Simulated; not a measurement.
# Calculations on MoC

### Relaxation

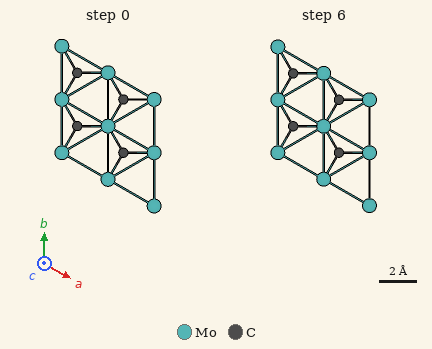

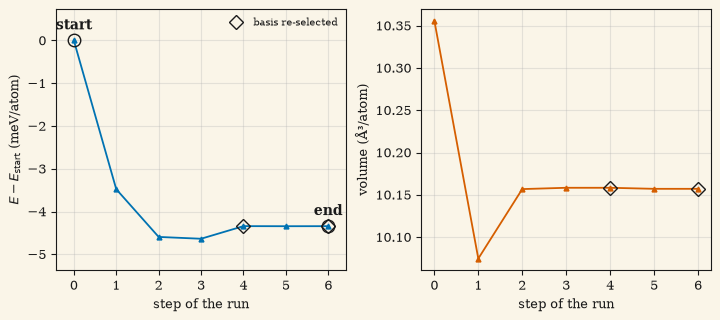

First and last geometry of a relaxation of crystalline MoC (set up in P-6m2), with the history of the run. Style: ball-and-stick. Shown: the cell of the calculation, repeated 2 × 2 × 1 with one cell outlined, along the c axis.

Level of theory: DFT PBEsol, scalar-relativistic, plane waves, PAW.

Input file:
```yaml
crystal:
  lattice:
    - [2.9119914325, 0.0, 0.0]
    - [-1.4559957163, 2.5218585562, 0.0]
    - [0.0, 0.0, 2.82037804]
  atoms:
    - { symbol: Mo, position: [0.0, 0.0, 0.0] }
    - { symbol: C, position: [0.33333333, 0.66666667, 0.5] }
basis:
  ecutwfc: 420
kpoints:
  mp_grid: { grid: [18, 18, 14] }
hamiltonian:
  xc: pbesol
scf:
  occupations: { method: gaussian, width: 0.1 }
output:
  forces: true
  stress: true
  eigenvalues: true
relax:
  adjacent_minimum: "off"
  f_tol: 0.005
  max_steps: 80
  cell: { stress_tol: 0.05 }
```

Run as
```bash
dft run input.yaml --threads 1 --pin off --max-ram 1331MiB --backend cpu --events-out ev --progress --plain --runs-dir out
```

### Did the run converge, and what did it change?

It converged. The atoms keep their places relative to the cell (all moves are under 0.005 Å). Cell: a = b 2.912 → 2.892 Å (−0.7 %), c 2.820 → 2.805 Å (−0.5 %). Volume −1.9 %. Among the contacts that change: Mo1–Mo1 2.912 → 2.892 Å, Mo1–Mo1 (another image) 2.820 → 2.805 Å, Mo1–C2 2.194 → 2.180 Å. The space group stays P-6m2 (No. 187). After 4 accepted moves (6 points after the start) the energy has fallen by 4.3 meV per atom. All forces vanish by symmetry, so only the cell relaxes. The pressure goes from −6.90 to 0.00 GPa. At 2 points the geometry stayed and the basis and grid were re-selected for the new cell (energy shift of 0.3 meV per atom at most each time). The run took roughly 60 core-seconds on a shared host.

### A change

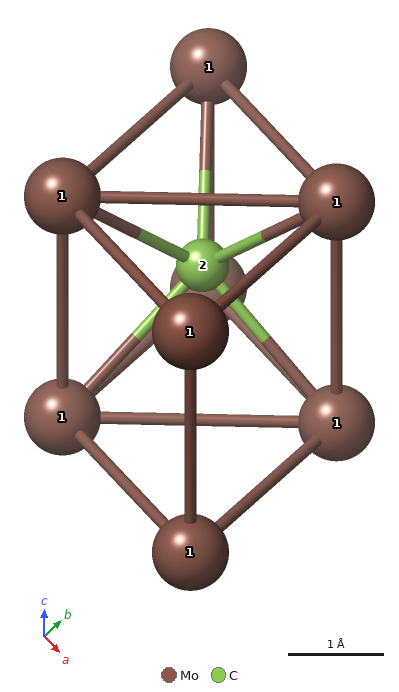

The starting point is crystalline MoC (set up in P-6m2). The picture is a ball-and-stick view of the cell of the calculation, seen from a free direction.

Method: DFT PBEsol, scalar-relativistic, plane waves, PAW. (plane-wave cutoff 420 eV; k-point mesh 18 × 18 × 14; occupations gaussian; smearing width 0.1 eV; no spin polarisation)

Now this is done to it. Strain along c alone, −4.5 %, is applied. Symmetry leaves the atoms no freedom, so this is a single point.

Input file:
```yaml
crystal:
  lattice:
    - [2.891792158, 0.0, 0.0]
    - [-1.445896079, 2.5043654713, 0.0]
    - [0.0, 0.0, 2.6787777787]
  atoms:
    - { symbol: Mo, position: [0.0, 0.0, 0.0] }
    - { symbol: C, position: [0.3333333333, 0.6666666667, 0.5] }
basis:
  ecutwfc: 420
kpoints:
  mp_grid: { grid: [18, 18, 14] }
hamiltonian:
  xc: pbesol
scf:
  occupations: { method: gaussian, width: 0.1 }
output:
  forces: true
  stress: true
  eigenvalues: true
```

Launched with:
```bash
dft run input.yaml --threads 1 --pin off --max-ram 1331MiB --backend cpu --events-out ev --progress --plain --runs-dir out
```

> What does the calculation give for the changed structure?

It costs 63.4 meV per atom. The pressure goes from 0.0 to 21.9 GPa. The principal stresses (compression positive) are 46.9 GPa along c and 9.4 GPa across it. All forces vanish by symmetry. Among the bonded contacts that change: Mo–Mo 2.805 → 2.679 Å, C–Mo 2.180 → 2.140 Å. The space group stays P-6m2 (No. 187).

The changed structure in the same view:

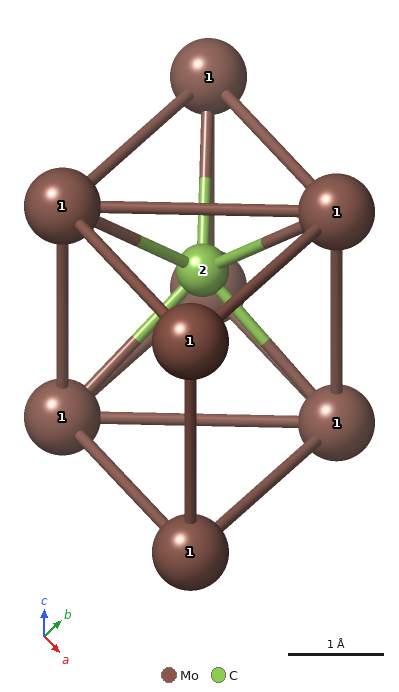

### Series

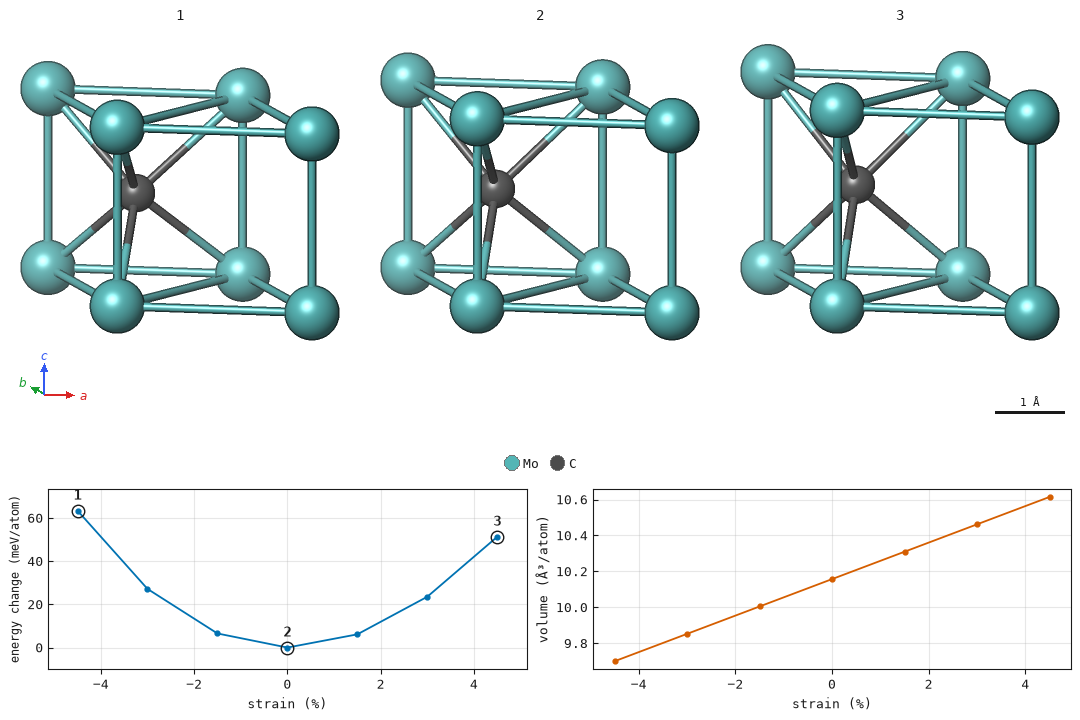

Members of a series of calculations on a crystal of MoC (set up in P-6m2), marked on the first curve. A ball-and-stick model of the cell of the calculation, seen slightly off an axis.

The calculation used DFT PBEsol, scalar-relativistic, plane waves, PAW. Settings: plane-wave cutoff 420 eV; k-point mesh 18 × 18 × 14; occupations gaussian; smearing width 0.1 eV; no spin polarisation.

Question: Describe the series.

Answer: Strain along c alone, the other axes held, atoms relaxed. 1 (strain −4.5 %): energy change 63.4 meV/atom, volume 9.70 Å³ per atom. 2 (strain 0.0 %): energy change 0.0 meV/atom, volume 10.16 Å³ per atom. 3 (strain 4.5 %): energy change 51.3 meV/atom, volume 10.61 Å³ per atom. The rest compares 1 with 3. The volume changes by +9.4 %, with a = b unchanged at 2.892 Å, c 2.679 → 2.931 Å (+9.4 %). Among the bonded contacts that change: Mo–Mo 2.679 → 2.931 Å, C–Mo 2.140 → 2.222 Å.
